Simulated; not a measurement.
**Run report: GeAs, single-point calculation**

- system: GeAs (I4mm, 2 atoms in the cell)
- method: DFT, PBE, plane waves, PAW, spin-polarised

The structure derives from an entry of the Crystallography Open Database. Figures and captions count atoms from 1; the log counts them from 0 in places.

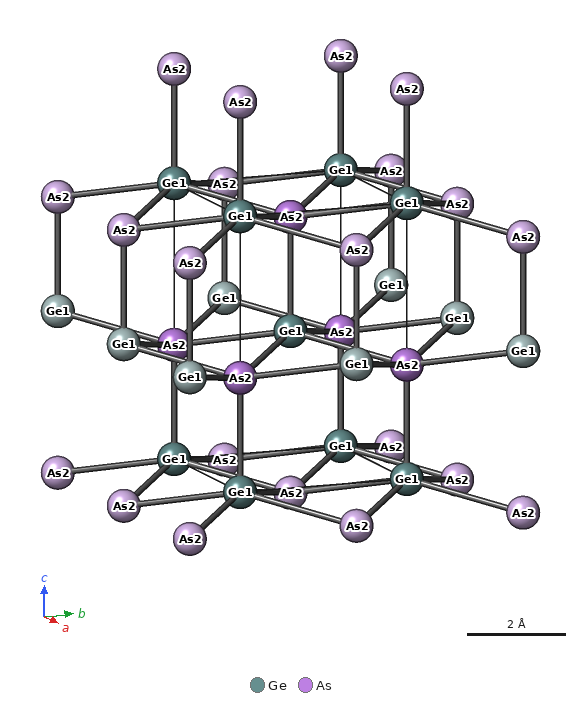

Fig. 1: The structure (ball-and-stick view of the cell 2 times as large as that of the calculation, set on its symmetry axes, seen slightly off an axis; neighbours outside the cell are drawn fainter; atoms are numbered from 1 in the order of the input). Near neighbours in the crystal (not all of them lie inside the picture): Ge has 5 As at 2.39 to 2.65 Å; As has 5 Ge at 2.39 to 2.65 Å.

## The input
```yaml
crystal:
  lattice:
    - [-1.8418900183, 1.8418900183, 2.8914946398]
    - [1.8418900183, -1.8418900183, 2.8914946398]
    - [1.8418900183, 1.8418900183, -2.8914946398]
  atoms:
    - { symbol: Ge, position: [0.0, 0.0, 0.0] }
    - { symbol: As, position: [0.414, 0.414, 0.0] }
kpoints:
  mp_grid: { grid: [14, 14, 14] }
scf:
  occupations: { method: methfessel_paxton, width: 0.025 }
hamiltonian:
  xc: pbe
  pseudopotentials: { kind: paw }
output:
  forces: true
  stress: true
  eigenvalues: true
  efg: { contact_densities: true }
magnetization:
  spin_polarized: true
basis:
  xc_grid: 4
```

Launch command:
```bash
dft run input.yaml --threads 1 --pin off --max-ram 2048MiB --backend cpu --events-out ev --progress --plain --runs-dir out
```

## Output
```
Engine: dft, aarch64-unknown-linux-gnu
Pseudopotentials: kind: paw
Pseudopotential: Ge, paw, valence charge 14, recommended cutoff 420 eV (normal), Ge.paw
Pseudopotential: As, paw, valence charge 15, recommended cutoff 420 eV (normal), As.paw
Functional definition: PBE
  parameter kappa = 0.804
  parameter beta = 0.06672455060314922
  exchange = pbe_x(kappa = kappa, mu = beta*pi^2/3)
  correlation = pbe_c(beta = beta)
Crystal: 2 atoms, lattice volume = 39.238 Å³
Basis set: ecut = 420 eV, 789 PW (Γ), exchange–correlation on 108×108×108 points (64 copies of the dense FFT grid, shifted against one another)
Bands: 19, of which v1, the nominal top of the filled ones, is band 15 counted from 1 (14 counted from 0)
Symmetry: 8 space group operations
Space group: I4mm (ITA 107), of the structure as read, at distance tolerance 3.4e-5 Å
k-points: 244 of 2744 (time reversal used)
Non-local potential: Ge, projectors of the file, l = 0: 2, l = 1: 2, l = 2: 3, l = 3: 1
Non-local potential: As, projectors of the file, l = 0: 2, l = 1: 2, l = 2: 3, l = 3: 1
PAW form: soft (Blöchl's): semilocal exchange-correlation on the pseudo side does not see the compensation charge
PAW one-centre angular grid: Ge, 590 points (default); XC on 64 Gauss nodes
PAW one-centre angular grid: As, 590 points (default); XC on 64 Gauss nodes
Initial density: superposition of atomic densities (chi_scale 0.1, normalization cell, long waves kept (reshape's long-wave potential 0.00 eV rms))
Initial wavefunctions: pseudopotential atomic-orbital guess
Functional: x = pbe(κ = 0.804, μ = 0.2195149727645171), c = pbe(β = 0.06672455060314922)
iter 1 solved again at ethr=5.69e-4 eV; its pass at ethr=3.10e-3 eV (dr2=1.65e-1 eV) is discarded
SCF iter   1: F=—  HF=-9150.131514 eV  |F-HF|=—  |Δ(HF+E_count)|=         —  Δρ=1.97e-2 (↑1.97e-2 ↓1.90e-2)  dr2=1.45e-1  dr2_m=8.63e-2  M=1.016 μB ∫|m|=1.026 μB  ethr=5.69e-4  ⟨swp⟩=1.0  Hψ=27393  notcnv=0
Mixer restart at iter 1: flushing history
SCF iter   2: F=—  HF=-9150.841384 eV  |F-HF|=—  |Δ(HF+E_count)|=         —  Δρ=1.90e-2 (↑1.85e-2 ↓1.90e-2)  dr2=1.68e-1  dr2_m=6.50e-2  M=0.123 μB ∫|m|=0.134 μB  β_m=0.30  ethr=5.01e-4  ⟨swp⟩=3.7  Hψ=21253  notcnv=0  defer=191
preconditioner: auto → Kerker (q_TF=auto, 2.594 Å⁻¹)  [metal: Δε(μ)=0.006 eV  Ē_g=20.853 eV  σ=0.025 eV  W_gap=0.21  n_scr=14 (ndim 8)  ℏωp=25.8 eV  f_vac=0.000  D(μ)=0.16/eV (n_scr^D=0)]
spin=Collinear: Kerker preconditioning applied to the charge; magnetization (m = ρ↑ − ρ↓) channel mixes plain (no charge-response kernel on spin).
SCF iter   3: F=—  HF=-9150.887715 eV  |F-HF|=—  |Δ(HF+E_count)|=   4.63e-2  S|Δr|=    0.00e0  Δρ=1.44e-2 (↑1.38e-2 ↓1.44e-2)  dr2=1.08e-1  dr2_m=3.39e-2  M=0.105 μB ∫|m|=0.114 μB  β_m=0.65  ethr=5.01e-4  ⟨swp⟩=1.9  Hψ=12354  notcnv=0  defer=127
preconditioner: auto → none  [insulator: Δε(μ)=0.016 eV  Ē_g=20.830 eV  σ=0.025 eV  W_gap=0.50  n_scr=14 (ndim 8)  ℏωp=25.8 eV  f_vac=0.000  D(μ)=0.58/eV (n_scr^D=0)  ε∞_Penn≈2.5]
SCF iter   4: F=—  HF=-9150.941277 eV  |F-HF|=—  |Δ(HF+E_count)|=   5.36e-2  S|Δr|=    0.00e0  Δρ=9.90e-4 (↑9.19e-4 ↓9.90e-4)  dr2=1.19e-3  dr2_m=6.65e-5  M=0.005 μB ∫|m|=0.008 μB  β_m=0.70  ethr=3.73e-4  ⟨swp⟩=2.0  Hψ=11298  notcnv=0  defer=127
Mixer restart at iter 4: flushing history
SCF iter   5: F=—  HF=-9150.942000 eV  |F-HF|=—  |Δ(HF+E_count)|=         —  Δρ=4.32e-4 (↑4.32e-4 ↓4.32e-4)  dr2=4.35e-4  dr2_m=0.00e0  M=0.000 μB ∫|m|=0.000 μB  β_m=0.70  ethr=4.10e-6  ⟨swp⟩=5.5  Hψ=19283  notcnv=0  defer=110
SCF iter   6: F=—  HF=-9150.942009 eV  |F-HF|=—  |Δ(HF+E_count)|=   9.66e-6  S|Δr|=    0.00e0  Δρ=3.17e-4 (↑3.17e-4 ↓3.17e-4)  dr2=2.89e-4  dr2_m=0.00e0  M=0.000 μB ∫|m|=0.000 μB  β_m=0.55  ethr=1.50e-6  ⟨swp⟩=2.0  Hψ=11103  notcnv=0  defer=110
SCF iter   7: F=—  HF=-9150.941865 eV  |F-HF|=—  |Δ(HF+E_count)|=   1.45e-4  S|Δr|=    0.00e0  Δρ=6.90e-5 (↑6.90e-5 ↓6.90e-5)  dr2=4.77e-6  dr2_m=0.00e0  M=0.000 μB ∫|m|=0.000 μB  β_m=0.77  ethr=9.96e-7  ⟨swp⟩=2.7  Hψ=7876  notcnv=0  defer=110
SCF iter   8: F=—  HF=-9150.941874 eV  |F-HF|=—  |Δ(HF+E_count)|=   9.08e-6  S|Δr|=    0.00e0  Δρ=9.38e-6 (↑9.38e-6 ↓9.38e-6)  dr2=1.38e-7  dr2_m=0.00e0  M=0.000 μB ∫|m|=0.000 μB  β_m=0.66  ethr=1.64e-8  ⟨swp⟩=2.0  Hψ=5630  notcnv=0  defer=110
SCF iter   9: F=-9150.941874 eV  HF=-9150.941874 eV  |F-HF|=1.17e-9  |Δ(HF+E_count)|=   6.51e-8  S|Δr|=    0.00e0  Δρ=1.25e-6 (↑1.25e-6 ↓1.25e-6)  dr2=1.50e-9  dr2_m=0.00e0  M=0.000 μB ∫|m|=0.000 μB  ethr=3.45e-10  ⟨swp⟩=5.9  Hψ=18520  notcnv=0
SCF 1 converged in 9 iterations: F = -9150.941874 eV  dr2 = 1.50e-9
  greatest PAW one-centre occupation: 0.999 electrons in one spin orbital (limit 2), on the As atom at site 1 (counted from 0), in its partial waves of l = 2
this state was not tested for a lower state beside it, because cold or Methfessel-Paxton smearing, or corrected tetrahedra, fill the levels in a way that the test cannot read (fill_not_monotonic; see scf.lower_state_search)
SCF converged after 9 iterations
Magnetization: 0.0000 μB (14.5000 up, 14.5000 down)
Absolute magnetization: 0.0000 μB (∫|ρ↑−ρ↓|)
Spin contamination: 0.0000 ħ² per cell (⟨S²⟩ above its minimum at these occupations)
Per-site moments (μB) at R_I (Å): [(0.0, 0.9875899942236899), (0.0, 0.9875899942236899)]
Free energy (F): -9150.941874 eV
Harris-Foulkes:  -9150.941874 eV  (|F-HF|=1.17e-9)
Internal energy: -9150.941882 eV  (E = F + TS)
E sigma→0 (E₀):  -9150.941876 eV
Entropy (-TS):   0.000008 eV (0.004 meV/atom)
Fermi energy:    11.029372 eV
Step filling:    the computed levels leave a gap of 0.0088 eV = 0.4 smearing widths at the electron count; against every level under it full and every level over it empty, smearing changes F+E_penalty+E_count by +0.020 meV and its σ→0 estimate by +0.018 meV
--- Per-component energies (eV) ---
  E_band       = -336.860665
  E_kinetic    = 215.094622
  E_local      = -3821.871082  (includes V_loc(G=0)·N_el)
  E_nonlocal   = -253.391846
  E_hartree    = 1872.852751
  E_xc         = -155.510364
  E_vxc        = -144.806626  (∫ρ·V_xc dr)
  E_paw        = -3853.320608  (= ΣΔE_a)
  E_vpaw       = -77.590185  (= ΣTr[D̂ρ^β])
  E_aug_tail   = 0.000310  (compensation charges beyond the density's cutoff)
  E_ewald      = -3154.795664
  E_smearing   = 0.000008  (= −TS)
  E_closure    = -0.000000  (closes the sum)
  Σ components = -9150.941874   (vs F -9150.941874, Δ=0.00e0)
--- Forces (eV/Å), atoms counted from 1 ---
  atom   1  Ge    -0.00000000    -0.00000000    -0.82731545
  atom   2  As     0.00000000     0.00000000     0.82731686
  max |Σ_I F_I| component: 1.40e-6 eV/Å
--- Stress (GPa, compression-positive) ---
        3.345822       0.000000      -0.000000
        0.000000       3.345822       0.000000
       -0.000000      -0.000000      10.726942
  P = ⅓ Tr σ = 5.8062 GPa (58.062 kbar)
--- PAW observables at the nuclei: V_zz in 10²¹ V/m², potentials from the cell's mean, atoms counted from 1 ---
  atom   1  Ge V_zz =    -6.179612   η = 0.0000   by run symmetry: allowed
            electrostatic potential = -4323.735684 V   contact ρ = 210271.394102 e/Å³   contact ρ_s (e/Å³): all electrons -0.000000, valence +0.000000
  atom   2  As V_zz =    -6.090684   η = 0.0000   by run symmetry: allowed
            electrostatic potential = -4516.825249 V   contact ρ = 235508.618345 e/Å³   contact ρ_s (e/Å³): all electrons -0.000000, valence +0.000000
--- Band table (eV; the first three rows and the last of 488) ---
  k-point 0 ↑: bands = ["-24.6686", "-24.6654", "-24.6521", "-24.6468", "-24.6468", "-13.6661", "-13.6646", "-13.6604", "-13.6445", "-13.6445", "-3.2402", "8.7063", "10.0488", "10.0488", "10.0806", "15.1136", "15.4188", "15.4188", "17.0710"]
  k-point 1 ↑: bands = ["-24.6687", "-24.6651", "-24.6520", "-24.6469", "-24.6467", "-13.6669", "-13.6637", "-13.6602", "-13.6448", "-13.6440", "-3.1396", "7.8205", "9.8019", "9.8375", "11.1444", "15.0313", "15.2057", "15.3350", "17.5335"]
  k-point 2 ↑: bands = ["-24.6688", "-24.6644", "-24.6517", "-24.6470", "-24.6464", "-13.6695", "-13.6613", "-13.6594", "-13.6456", "-13.6427", "-2.8404", "6.6895", "9.2155", "9.2604", "12.7321", "13.9398", "14.6945", "15.5365", "18.3199"]
  k-point 243 ↓: bands = ["-24.6677", "-24.6661", "-24.6527", "-24.6442", "-24.6442", "-13.6750", "-13.6678", "-13.6632", "-13.6345", "-13.6345", "-0.5133", "2.6506", "7.5111", "7.8696", "7.8696", "14.1581", "19.6471", "19.6471", "21.1168"]
```

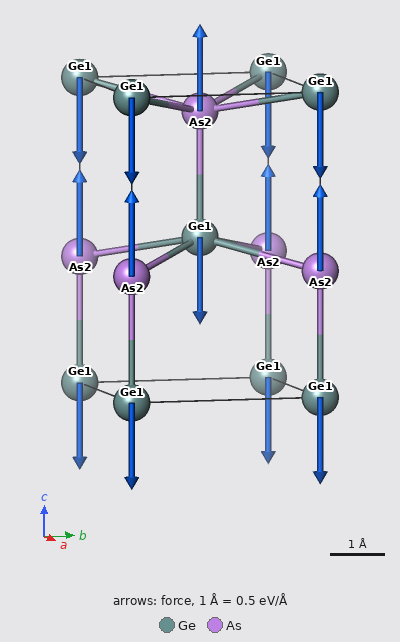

Fig. 2: Forces on the atoms as blue arrows (ball-and-stick view of the cell 2 times as large as that of the calculation, set on its symmetry axes, seen slightly off an axis; atoms are numbered from 1 in the order of the input). The largest act on As2 (0.83 eV/Å); Ge1 (0.83 eV/Å). The geometry is not a stationary point of this energy.

## Results in brief

```json
{"quantity": "outcome", "value": "converged"}
{"quantity": "space group (tolerance 0.01 Å)", "value": "I4mm (107)"}
{"quantity": "electrons treated", "value": "29"}
{"quantity": "free energy", "value": "−9150.9419 eV"}
{"quantity": "Fermi energy", "value": "11.029 eV"}
{"quantity": "net moment of the cell", "value": "0.00 μB"}
{"quantity": "integrated absolute moment", "value": "0.00 μB"}
{"quantity": "pressure", "value": "5.81 GPa"}
{"quantity": "largest force (length of the vector)", "value": "0.827 eV/Å"}
{"quantity": "hardware", "value": "1 thread of Arm Neoverse V1, 24 GiB of memory available, shared host"}
{"quantity": "wall time", "value": "31 s"}
{"quantity": "peak memory", "value": "0.66 GiB"}
```

Settings chosen away from the usual ones: scf.occupations.method = "methfessel_paxton", scf.occupations.width = 0.025, magnetization = {"spin_polarized": true}, basis.xc_grid = 4. Warnings of the run: spin is on but no starting moments are given; the state was not tested for a lower one.
